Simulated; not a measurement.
**Geometry relaxation of Ag5O (part 1 of 2)**

- system: Ag5O (slab, 6 atoms in the cell)
- method: DFT r2SCAN, scalar-relativistic, plane waves, PAW, no spin polarisation

The structure derives from an entry of the Crystallography Open Database. The input holds or restrains some coordinates. It belongs to a series of runs on one base structure; here: O put at a top Ag site. Figures and captions count atoms from 1; the log counts them from 0 in places.

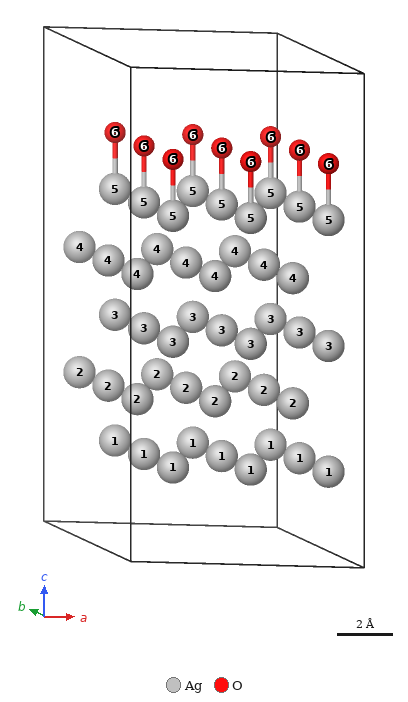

**Figure 1.** The input geometry (ball-and-stick view of the 3 × 3 repeat of the cell, with the vacuum cut short, seen slightly off an axis; atoms are numbered from 1 in the order of the input). An atom can appear more than once, as a periodic image.

Key numbers

```csv
quantity,value
outcome,converged under the restraints of the input
electrons treated,101
free energy,−38582.4609 eV
"work function, top face",9.72 eV
"work function, bottom face",4.26 eV
Fermi energy,3.296 eV
gap on the k-point mesh,none (metallic)
final volume,208.07 Å³
work function (upper face),9.72 eV
"largest force (length of the vector) at the end, held atoms and coordinates included",0.047 eV/Å
hardware,"2 threads of Intel Xeon (Sapphire Rapids), 192 GiB of memory available, shared host"
wall time,90 s (CPU time 2.9 min)
peak memory,1.2 GiB
```

The program warns: the exchange-correlation potential is rough where the density is thin. The cell holds an odd number of electrons but the run has no spin polarisation.

Input
```yaml
crystal:
  lattice:
    - [2.9036957659, 0.0, 0.0]
    - [-1.4518478829, 2.5146742981, 0.0]
    - [0.0, 0.0, 28.4956926586]
  atoms:
    - { symbol: Ag, position: [0.6666666667, 0.3333333333, 0.2982906961] }
    - { symbol: Ag, position: [0.3333333333, 0.6666666667, 0.3815988366] }
    - { symbol: Ag, position: [0.6666666667, 0.3333333333, 0.4641751585] }
    - { symbol: Ag, position: [0.3333333333, 0.6666666667, 0.5467483708] }
    - { symbol: Ag, position: [0.6666666667, 0.3333333333, 0.6303000624] }
    - { symbol: O, position: [0.6666666667, 0.3333333333, 0.7046972713] }
basis:
  ecutwfc: 500
kpoints:
  mp_grid: { grid: [12, 12, 1] }
hamiltonian:
  xc: r2scan
scf:
  occupations: { method: gaussian, width: 0.1 }
output:
  forces: true
  eigenvalues: true
  write_density: true
  write_potential: true
  elf: true
  volumetric_format: npy
relax:
  adjacent_minimum: "off"
  f_tol: 0.03
  max_steps: 70
  constraints: [{ sites: [0, 1] }]
efield:
  axis: 3
  dipole_correction: true
  ramp_width: 0.04
```

Launched with:
```bash
dft run input.yaml --threads 2 --pin off --max-ram 5120MiB --backend cpu --events-out ev --progress --plain --runs-dir out
```

What the program printed
```
Engine: dft, x86_64-unknown-linux-gnu
Pseudopotentials: kind: paw
Pseudopotential: Ag, paw, valence charge 19, recommended cutoff 500 eV (meta_gga), Ag.paw
Pseudopotential: O, paw, valence charge 6, recommended cutoff 500 eV (meta_gga), O.paw
Functional definition: r2SCAN
  parameter k0 = 0.174
  parameter k1 = 0.065
  parameter a1 = 4.9479
  exchange = r2scan_x(k0 = k0, k1 = k1, a1 = a1)
  correlation = r2scan_c
Crystal: 6 atoms, lattice volume = 208.071 Å³
Basis set: ecut = 500 eV, 5275 PW (Γ), exchange–correlation on 96×96×864 points (64 copies of the dense FFT grid, shifted against one another)
Bands: 61, of which v1, the nominal top of the filled ones, is band 51 counted from 1 (50 counted from 0)
Symmetry: 6 space group operations
Space group: P3m1 (ITA 156), of the structure as read, at distance tolerance 5.9e-5 Å
k-points: 19 of 144 (time reversal used)
Non-local potential: Ag, projectors of the file, l = 0: 3, l = 1: 2, l = 2: 2, l = 3: 1
Non-local potential: O, projectors of the file, l = 0: 2, l = 1: 2, l = 2: 1
PAW form: soft (Blöchl's): semilocal exchange-correlation on the pseudo side does not see the compensation charge
PAW frozen core: Ag, regenerated for the run's functional (the file was generated under x = pbe(κ = 0.804, μ = 0.2195149727645171), c = pbe(β = 0.06672455060314922))
PAW frozen core: O, regenerated for the run's functional (the file was generated under x = pbe(κ = 0.804, μ = 0.2195149727645171), c = pbe(β = 0.06672455060314922))
PAW one-centre angular grid: Ag, 590 points (default); XC on 160 Gauss nodes
PAW one-centre angular grid: O, 302 points (default); XC on 160 Gauss nodes
Initial density: superposition of atomic densities (neutral atoms: chi_scale 0, normalization atom), corrected by the library's trained network
Initial wavefunctions: pseudopotential atomic-orbital guess
Functional: x = r2scan, c = r2scan; τ floored in thin density (d = 2e-4 eV/Å³)
SCF iter   1: F=—  HF=-38582.430016 eV  |F-HF|=—  |Δ(HF+E_count)|=         —  Δρ=1.33e-2  dr2=2.90e0  dr2_τ=3.44e-2  ethr=1.77e-3  p=-0.198 e·Å  D=-1.72e-1 V/Å  ΔV_dip=4.90 eV  dr2_dipole=1.62e0  V_vac-E_F(+/−)=9.38/4.48 eV  ⟨swp⟩=8.9  Hψ=5167  notcnv=0  defer=26
efield: sawtooth ramp at fractional position 0.9815 (placed from the atoms, in the widest stretch of the axis that holds none; the zero of the levels goes with the place), width 0.0400; the density the first Hamiltonian is built on has a dipole p = -0.198 e·Å; the dipole correction subtracts the counter field D = -1.72e-1 V/Å, which shifts the + side's vacuum level by +4.90 eV against the − side's; the planar-averaged density in the ramp window peaks in size at 7.8e-6 e/Å³
preconditioner: auto → LDOS  [metal: Δε(μ)=0.024 eV  Ē_g=10.251 eV  σ=0.100 eV  W_gap=0.14  n_scr=20 (ndim 8)  ℏωp=20.1 eV  f_vac=0.501  D(μ)=5.68/eV (n_scr^D=20)  β→1.0]
SCF iter   2: F=—  HF=-38582.404981 eV  |F-HF|=—  |Δ(HF+E_count)|=   2.50e-2  Δρ=8.88e-3  dr2=2.04e-1  dr2_τ=2.97e-2  ethr=1.77e-3  p=-0.218 e·Å  D=-1.89e-1 V/Å  ΔV_dip=5.39 eV  dr2_dipole=1.79e-2  V_vac-E_F(+/−)=9.70/4.31 eV  ⟨swp⟩=2.7  Hψ=1830  notcnv=0  defer=68
SCF iter   3: F=—  HF=-38582.391100 eV  |F-HF|=—  |Δ(HF+E_count)|=   1.39e-2  Δρ=3.76e-3  dr2=4.94e-2  dr2_τ=1.71e-3  ethr=2.02e-4  p=-0.216 e·Å  D=-1.88e-1 V/Å  ΔV_dip=5.36 eV  dr2_dipole=1.58e-2  V_vac-E_F(+/−)=9.71/4.36 eV  ⟨swp⟩=2.3  Hψ=2025  notcnv=0  defer=68
SCF iter   4: F=—  HF=-38582.383703 eV  |F-HF|=—  |Δ(HF+E_count)|=   7.40e-3  Δρ=5.62e-4  dr2=3.39e-3  dr2_τ=6.27e-5  ethr=4.89e-5  p=-0.219 e·Å  D=-1.90e-1 V/Å  ΔV_dip=5.42 eV  dr2_dipole=1.76e-3  V_vac-E_F(+/−)=9.75/4.33 eV  ⟨swp⟩=2.4  Hψ=1934  notcnv=0  defer=67
SCF iter   5: F=—  HF=-38582.383947 eV  |F-HF|=—  |Δ(HF+E_count)|=   2.44e-4  Δρ=3.45e-4  dr2=6.62e-4  dr2_τ=1.24e-5  ethr=3.36e-6  p=-0.221 e·Å  D=-1.92e-1 V/Å  ΔV_dip=5.47 eV  dr2_dipole=2.16e-4  V_vac-E_F(+/−)=9.78/4.31 eV  ⟨swp⟩=2.2  Hψ=1723  notcnv=0  defer=67
SCF iter   6: F=—  HF=-38582.383865 eV  |F-HF|=—  |Δ(HF+E_count)|=   8.23e-5  Δρ=1.89e-4  dr2=1.41e-4  dr2_τ=3.73e-6  ethr=6.55e-7  p=-0.222 e·Å  D=-1.93e-1 V/Å  ΔV_dip=5.50 eV  dr2_dipole=2.99e-5  V_vac-E_F(+/−)=9.80/4.30 eV  ⟨swp⟩=2.2  Hψ=1719  notcnv=0  defer=67
SCF iter   7: F=—  HF=-38582.383923 eV  |F-HF|=—  |Δ(HF+E_count)|=   5.83e-5  Δρ=9.20e-5  dr2=6.45e-5  dr2_τ=7.71e-7  ethr=1.39e-7  p=-0.222 e·Å  D=-1.93e-1 V/Å  ΔV_dip=5.51 eV  dr2_dipole=2.36e-5  V_vac-E_F(+/−)=9.81/4.30 eV  ⟨swp⟩=2.1  Hψ=1758  notcnv=0  defer=67
SCF iter   8: F=-38582.383930 eV  HF=-38582.383938 eV  |F-HF|=8.41e-6  |Δ(HF+E_count)|=   1.53e-5  Δρ=3.91e-5  dr2=7.90e-6  dr2_τ=1.38e-7  ethr=2.23e-8  p=-0.222 e·Å  D=-1.93e-1 V/Å  ΔV_dip=5.51 eV  dr2_dipole=2.03e-6  V_vac-E_F(+/−)=9.81/4.30 eV  ⟨swp⟩=21.8  Hψ=11850  notcnv=0
SCF 1 converged in 8 iterations: F = -38582.383930 eV  dr2 = 7.90e-6
  greatest PAW one-centre occupation: 1.001 electrons in one spin orbital (limit 2), on the Ag atom at site 0 (counted from 0), in its partial waves of l = 1
relax step   1: F+E_penalty+E_count = -38582.38392991 eV  Δ(F+E_penalty+E_count) = +0.000e0 eV  max|allowed force component| = 1.014e0 eV/Å  Δτ_max = 0.0000 Å  (8 SCF iters, dr2 threshold 2.25e-5 eV, accepted)
Initial density: handed on by an earlier stage of this run
Initial wavefunctions: those handed on with the density
iter 1 solved again at ethr=2.88e-3 eV; its pass at ethr=3.10e-3 eV (dr2=2.91e0 eV) is discarded
SCF iter   1: F=—  HF=-38582.151643 eV  |F-HF|=—  |Δ(HF+E_count)|=         —  Δρ=1.84e-2  dr2=2.98e0  dr2_τ=9.86e-1  ethr=2.88e-3  p=-0.222 e·Å  D=-1.93e-1 V/Å  ΔV_dip=5.51 eV  dr2_dipole=1.46e0  V_vac-E_F(+/−)=9.93/4.42 eV  ⟨swp⟩=1.0  Hψ=3921  notcnv=0  defer=56
efield: sawtooth ramp at fractional position 0.9815 (handed on by an earlier solve), width 0.0400; the density the first Hamiltonian is built on has a dipole p = -0.222 e·Å; the dipole correction subtracts the counter field D = -1.93e-1 V/Å, which shifts the + side's vacuum level by +5.51 eV against the − side's; the planar-averaged density in the ramp window peaks in size at 3.2e-6 e/Å³
preconditioner: auto → LDOS  [metal: Δε(μ)=0.050 eV  Ē_g=10.259 eV  σ=0.100 eV  W_gap=0.27  n_scr=20 (ndim 8)  ℏωp=20.1 eV  f_vac=0.506  D(μ)=6.07/eV (n_scr^D=20)  β→1.0]
SCF iter   2: F=—  HF=-38582.452497 eV  |F-HF|=—  |Δ(HF+E_count)|=   3.01e-1  Δρ=5.65e-3  dr2=9.90e-2  dr2_τ=1.39e-2  ethr=2.88e-3  p=-0.220 e·Å  D=-1.91e-1 V/Å  ΔV_dip=5.45 eV  dr2_dipole=1.07e-2  V_vac-E_F(+/−)=9.74/4.29 eV  ⟨swp⟩=2.0  Hψ=1798  notcnv=0  defer=56
SCF iter   3: F=—  HF=-38582.450222 eV  |F-HF|=—  |Δ(HF+E_count)|=   2.27e-3  Δρ=2.92e-3  dr2=7.10e-2  dr2_τ=1.80e-3  ethr=9.80e-5  p=-0.222 e·Å  D=-1.93e-1 V/Å  ΔV_dip=5.50 eV  dr2_dipole=2.82e-2  V_vac-E_F(+/−)=9.75/4.25 eV  ⟨swp⟩=2.1  Hψ=2013  notcnv=0  defer=63
SCF iter   4: F=—  HF=-38582.446923 eV  |F-HF|=—  |Δ(HF+E_count)|=   3.30e-3  Δρ=1.50e-3  dr2=1.61e-2  dr2_τ=2.53e-4  ethr=7.03e-5  p=-0.221 e·Å  D=-1.92e-1 V/Å  ΔV_dip=5.49 eV  dr2_dipole=3.30e-4  V_vac-E_F(+/−)=9.75/4.27 eV  ⟨swp⟩=2.0  Hψ=1775  notcnv=0  defer=64
SCF iter   5: F=—  HF=-38582.445709 eV  |F-HF|=—  |Δ(HF+E_count)|=   1.21e-3  Δρ=9.36e-4  dr2=6.14e-3  dr2_τ=4.23e-5  ethr=1.60e-5  p=-0.221 e·Å  D=-1.93e-1 V/Å  ΔV_dip=5.49 eV  dr2_dipole=4.16e-6  V_vac-E_F(+/−)=9.76/4.27 eV  ⟨swp⟩=2.1  Hψ=1706  notcnv=0  defer=64
SCF iter   6: F=—  HF=-38582.445333 eV  |F-HF|=—  |Δ(HF+E_count)|=   3.76e-4  Δρ=2.96e-4  dr2=4.14e-4  dr2_τ=6.80e-6  ethr=6.08e-6  p=-0.222 e·Å  D=-1.93e-1 V/Å  ΔV_dip=5.49 eV  dr2_dipole=4.10e-5  V_vac-E_F(+/−)=9.76/4.27 eV  ⟨swp⟩=1.9  Hψ=1165  notcnv=0  defer=64
SCF iter   7: F=-38582.445319 eV  HF=-38582.445322 eV  |F-HF|=2.48e-6  |Δ(HF+E_count)|=   1.11e-5  Δρ=7.98e-5  dr2=1.27e-5  dr2_τ=1.25e-6  ethr=6.36e-8  p=-0.222 e·Å  D=-1.93e-1 V/Å  ΔV_dip=5.50 eV  dr2_dipole=2.39e-6  V_vac-E_F(+/−)=9.77/4.27 eV  ⟨swp⟩=21.6  Hψ=12790  notcnv=0
SCF 2 converged in 7 iterations: F = -38582.445319 eV  dr2 = 1.27e-5
  Residual-converged pass: ⟨swp⟩=1.0  Hψ=1235  notcnv=0  max |occ|·‖R‖ = 6.7e-9 eV (tolerance 1.0e-8 eV)  dr2=1.27e-5  dr2_τ=1.25e-6  dr2_onsite=7.97e-7  max |Δocc| = 8.5e-11
relax step   2: F+E_penalty+E_count = -38582.44531921 eV  Δ(F+E_penalty+E_count) = -6.139e-2 eV  max|allowed force component| = 5.922e-1 eV/Å  Δτ_max = 0.1238 Å  (7 SCF iters, dr2 threshold 6.43e-5 eV, accepted)
iter 1 solved again at ethr=1.01e-3 eV; its pass at ethr=3.10e-3 eV (dr2=1.02e0 eV) is discarded
SCF iter   1: F=—  HF=-38582.318478 eV  |F-HF|=—  |Δ(HF+E_count)|=         —  Δρ=1.32e-2  dr2=1.00e0  dr2_τ=3.56e-1  ethr=1.01e-3  p=-0.222 e·Å  D=-1.93e-1 V/Å  ΔV_dip=5.50 eV  dr2_dipole=4.29e-1  V_vac-E_F(+/−)=9.82/4.32 eV  ⟨swp⟩=1.1  Hψ=3139  notcnv=0  defer=63
efield: sawtooth ramp at fractional position 0.9815 (handed on by an earlier solve), width 0.0400; the density the first Hamiltonian is built on has a dipole p = -0.222 e·Å; the dipole correction subtracts the counter field D = -1.93e-1 V/Å, which shifts the + side's vacuum level by +5.50 eV against the − side's; the planar-averaged density in the ramp window peaks in size at 1.5e-6 e/Å³
preconditioner: auto → LDOS  [metal: Δε(μ)=0.035 eV  Ē_g=10.327 eV  σ=0.100 eV  W_gap=0.20  n_scr=20 (ndim 8)  ℏωp=20.1 eV  f_vac=0.508  D(μ)=6.98/eV (n_scr^D=22)  β→1.0]
SCF iter   2: F=—  HF=-38582.468151 eV  |F-HF|=—  |Δ(HF+E_count)|=   1.50e-1  Δρ=6.90e-3  dr2=6.12e-2  dr2_τ=5.59e-3  ethr=9.94e-4  p=-0.220 e·Å  D=-1.91e-1 V/Å  ΔV_dip=5.45 eV  dr2_dipole=4.06e-3  V_vac-E_F(+/−)=9.70/4.25 eV  ⟨swp⟩=2.0  Hψ=1285  notcnv=0  defer=63
SCF iter   3: F=—  HF=-38582.461342 eV  |F-HF|=—  |Δ(HF+E_count)|=   6.81e-3  Δρ=1.56e-3  dr2=1.44e-2  dr2_τ=5.63e-4  ethr=6.06e-5  p=-0.221 e·Å  D=-1.92e-1 V/Å  ΔV_dip=5.47 eV  dr2_dipole=2.55e-4  V_vac-E_F(+/−)=9.71/4.24 eV  ⟨swp⟩=2.1  Hψ=1797  notcnv=0  defer=63
SCF iter   4: F=—  HF=-38582.461055 eV  |F-HF|=—  |Δ(HF+E_count)|=   2.87e-4  Δρ=1.39e-3  dr2=8.57e-3  dr2_τ=1.51e-4  ethr=1.42e-5  p=-0.220 e·Å  D=-1.92e-1 V/Å  ΔV_dip=5.46 eV  dr2_dipole=5.21e-4  V_vac-E_F(+/−)=9.70/4.24 eV  ⟨swp⟩=2.1  Hψ=1836  notcnv=0  defer=64
SCF iter   5: F=—  HF=-38582.460532 eV  |F-HF|=—  |Δ(HF+E_count)|=   5.23e-4  Δρ=9.43e-4  dr2=4.68e-3  dr2_τ=3.33e-5  ethr=8.48e-6  p=-0.220 e·Å  D=-1.91e-1 V/Å  ΔV_dip=5.45 eV  dr2_dipole=9.45e-7  V_vac-E_F(+/−)=9.70/4.25 eV  ⟨swp⟩=1.9  Hψ=1386  notcnv=0  defer=64
SCF iter   6: F=—  HF=-38582.460299 eV  |F-HF|=—  |Δ(HF+E_count)|=   2.33e-4  Δρ=3.74e-4  dr2=8.20e-4  dr2_τ=6.51e-6  ethr=4.63e-6  p=-0.220 e·Å  D=-1.91e-1 V/Å  ΔV_dip=5.44 eV  dr2_dipole=1.78e-5  V_vac-E_F(+/−)=9.69/4.25 eV  ⟨swp⟩=1.9  Hψ=1315  notcnv=0  defer=64
SCF iter   7: F=—  HF=-38582.460256 eV  |F-HF|=—  |Δ(HF+E_count)|=   4.30e-5  Δρ=8.94e-5  dr2=7.38e-5  dr2_τ=6.93e-7  ethr=8.12e-7  p=-0.220 e·Å  D=-1.91e-1 V/Å  ΔV_dip=5.44 eV  dr2_dipole=1.29e-5  V_vac-E_F(+/−)=9.70/4.26 eV  ⟨swp⟩=1.9  Hψ=1547  notcnv=0  defer=64
SCF iter   8: F=-38582.460252 eV  HF=-38582.460255 eV  |F-HF|=3.29e-6  |Δ(HF+E_count)|=   6.62e-7  Δρ=2.69e-5  dr2=5.16e-6  dr2_τ=1.07e-7  ethr=2.17e-8  p=-0.220 e·Å  D=-1.91e-1 V/Å  ΔV_dip=5.44 eV  dr2_dipole=6.66e-8  V_vac-E_F(+/−)=9.70/4.26 eV  ⟨swp⟩=22.5  Hψ=12227  notcnv=0
SCF 3 converged in 8 iterations: F = -38582.460252 eV  dr2 = 5.16e-6
  Residual-converged pass: ⟨swp⟩=1.0  Hψ=1235  notcnv=0  max |occ|·‖R‖ = 7.0e-9 eV (tolerance 1.0e-8 eV)  dr2=5.16e-6  dr2_τ=1.07e-7  dr2_onsite=1.29e-7  max |Δocc| = 1.3e-10
relax step   3: F+E_penalty+E_count = -38582.46025205 eV  Δ(F+E_penalty+E_count) = -1.493e-2 eV  max|allowed force component| = 1.142e-1 eV/Å  Δτ_max = 0.0594 Å  (8 SCF iters, dr2 threshold 2.19e-5 eV, accepted)
SCF iter   1: F=—  HF=-38582.452547 eV  |F-HF|=—  |Δ(HF+E_count)|=         —  Δρ=3.15e-3  dr2=9.36e-2  dr2_τ=2.95e-2  ethr=9.17e-4  p=-0.220 e·Å  D=-1.91e-1 V/Å  ΔV_dip=5.44 eV  dr2_dipole=4.98e-2  V_vac-E_F(+/−)=9.68/4.23 eV  ⟨swp⟩=2.0  Hψ=1631  notcnv=0  defer=62
efield: sawtooth ramp at fractional position 0.9815 (handed on by an earlier solve), width 0.0400; the density the first Hamiltonian is built on has a dipole p = -0.220 e·Å; the dipole correction subtracts the counter field D = -1.91e-1 V/Å, which shifts the + side's vacuum level by +5.44 eV against the − side's; the planar-averaged density in the ramp window peaks in size at 7.4e-7 e/Å³
preconditioner: auto → LDOS  [metal: Δε(μ)=0.012 eV  Ē_g=10.300 eV  σ=0.100 eV  W_gap=0.07  n_scr=20 (ndim 8)  ℏωp=20.1 eV  f_vac=0.508  D(μ)=7.11/eV (n_scr^D=22)  β→1.0]
SCF iter   2: F=—  HF=-38582.460868 eV  |F-HF|=—  |Δ(HF+E_count)|=   8.32e-3  Δρ=9.92e-4  dr2=5.96e-3  dr2_τ=2.99e-4  ethr=9.27e-5  p=-0.219 e·Å  D=-1.91e-1 V/Å  ΔV_dip=5.44 eV  dr2_dipole=1.73e-3  V_vac-E_F(+/−)=9.69/4.26 eV  ⟨swp⟩=2.0  Hψ=1679  notcnv=0  defer=64
SCF iter   3: F=—  HF=-38582.460929 eV  |F-HF|=—  |Δ(HF+E_count)|=   6.02e-5  Δρ=3.92e-4  dr2=6.97e-4  dr2_τ=1.47e-5  ethr=5.90e-6  p=-0.220 e·Å  D=-1.91e-1 V/Å  ΔV_dip=5.45 eV  dr2_dipole=4.98e-5  V_vac-E_F(+/−)=9.71/4.26 eV  ⟨swp⟩=2.0  Hψ=1445  notcnv=0  defer=64
SCF iter   4: F=—  HF=-38582.460911 eV  |F-HF|=—  |Δ(HF+E_count)|=   1.73e-5  Δρ=2.65e-4  dr2=3.85e-4  dr2_τ=3.48e-6  ethr=6.90e-7  p=-0.220 e·Å  D=-1.91e-1 V/Å  ΔV_dip=5.45 eV  dr2_dipole=2.80e-6  V_vac-E_F(+/−)=9.72/4.26 eV  ⟨swp⟩=2.1  Hψ=1533  notcnv=0  defer=64
SCF iter   5: F=—  HF=-38582.460898 eV  |F-HF|=—  |Δ(HF+E_count)|=   1.35e-5  Δρ=1.60e-4  dr2=1.32e-4  dr2_τ=1.37e-6  ethr=3.81e-7  p=-0.220 e·Å  D=-1.92e-1 V/Å  ΔV_dip=5.46 eV  dr2_dipole=5.28e-6  V_vac-E_F(+/−)=9.72/4.26 eV  ⟨swp⟩=2.3  Hψ=1437  notcnv=0  defer=64
SCF iter   6: F=—  HF=-38582.460877 eV  |F-HF|=—  |Δ(HF+E_count)|=   2.04e-5  Δρ=3.03e-5  dr2=7.61e-6  dr2_τ=1.51e-7  ethr=1.31e-7  p=-0.220 e·Å  D=-1.92e-1 V/Å  ΔV_dip=5.46 eV  dr2_dipole=8.14e-7  V_vac-E_F(+/−)=9.72/4.26 eV  ⟨swp⟩=2.0  Hψ=1487  notcnv=0  defer=64
SCF iter   7: F=—  HF=-38582.460894 eV  |F-HF|=—  |Δ(HF+E_count)|=   1.72e-5  Δρ=1.16e-5  dr2=1.71e-6  dr2_τ=2.31e-8  ethr=7.54e-9  p=-0.220 e·Å  D=-1.92e-1 V/Å  ΔV_dip=5.46 eV  dr2_dipole=5.49e-7  V_vac-E_F(+/−)=9.72/4.26 eV  ⟨swp⟩=2.3  Hψ=1690  notcnv=0  defer=64
SCF iter   8: F=—  HF=-38582.460894 eV  |F-HF|=—  |Δ(HF+E_count)|=   7.05e-8  Δρ=5.49e-6  dr2=1.16e-7  dr2_τ=5.24e-9  ethr=1.69e-9  p=-0.220 e·Å  D=-1.92e-1 V/Å  ΔV_dip=5.46 eV  dr2_dipole=7.28e-9  V_vac-E_F(+/−)=9.72/4.26 eV  ⟨swp⟩=2.0  Hψ=1437  notcnv=0  defer=64
SCF iter   9: F=-38582.460894 eV  HF=-38582.460894 eV  |F-HF|=4.38e-9  |Δ(HF+E_count)|=   1.81e-8  Δρ=1.61e-6  dr2=8.63e-9  dr2_τ=5.03e-10  ethr=9.90e-11  p=-0.220 e·Å  D=-1.92e-1 V/Å  ΔV_dip=5.46 eV  dr2_dipole=1.30e-9  V_vac-E_F(+/−)=9.72/4.26 eV  ⟨swp⟩=17.9  Hψ=9204  notcnv=0
SCF 4 converged in 9 iterations: F = -38582.460894 eV  dr2 = 8.63e-9
relax step   4: F+E_penalty+E_count = -38582.46089445 eV  Δ(F+E_penalty+E_count) = -6.424e-4 eV  max|allowed force component| = 5.622e-3 eV/Å  Δτ_max = 0.0183 Å  (9 SCF iters, accepted)
iter 1 solved again at ethr=8.28e-12 eV; its pass at ethr=3.10e-3 eV (dr2=8.36e-9 eV) is discarded
SCF iter   1: F=—  HF=-38582.460894 eV  |F-HF|=—  |Δ(HF+E_count)|=         —  Δρ=1.61e-6  dr2=8.63e-9  dr2_τ=5.03e-10  ethr=8.28e-12  p=-0.220 e·Å  D=-1.92e-1 V/Å  ΔV_dip=5.46 eV  dr2_dipole=1.30e-9  V_vac-E_F(+/−)=9.72/4.26 eV  ⟨swp⟩=1.2  Hψ=3673  notcnv=0
efield: sawtooth ramp at fractional position 0.9815 (kept from the solve that this one continues, or follows in the run), width 0.0400; the density the first Hamiltonian is built on has a dipole p = -0.220 e·Å; the dipole correction subtracts the counter field D = -1.92e-1 V/Å, which shifts the + side's vacuum level by +5.46 eV against the − side's; the planar-averaged density in the ramp window peaks in size at 6.1e-7 e/Å³
preconditioner: auto → LDOS  [metal: Δε(μ)=0.022 eV  Ē_g=10.265 eV  σ=0.100 eV  W_gap=0.13  n_scr=20 (ndim 8)  ℏωp=20.1 eV  f_vac=0.508  D(μ)=7.14/eV (n_scr^D=22)  β→1.0]
SCF iter   2: F=-38582.460894 eV  HF=-38582.460894 eV  |F-HF|=2.21e-9  |Δ(HF+E_count)|=   9.76e-9  Δρ=1.12e-6  dr2=5.09e-9  dr2_τ=1.61e-10  ethr=8.28e-12  p=-0.220 e·Å  D=-1.91e-1 V/Å  ΔV_dip=5.46 eV  dr2_dipole=7.79e-11  V_vac-E_F(+/−)=9.72/4.26 eV  ⟨swp⟩=12.8  Hψ=8789  notcnv=0
SCF 5 converged in 2 iterations: F = -38582.460894 eV  dr2 = 5.09e-9
```
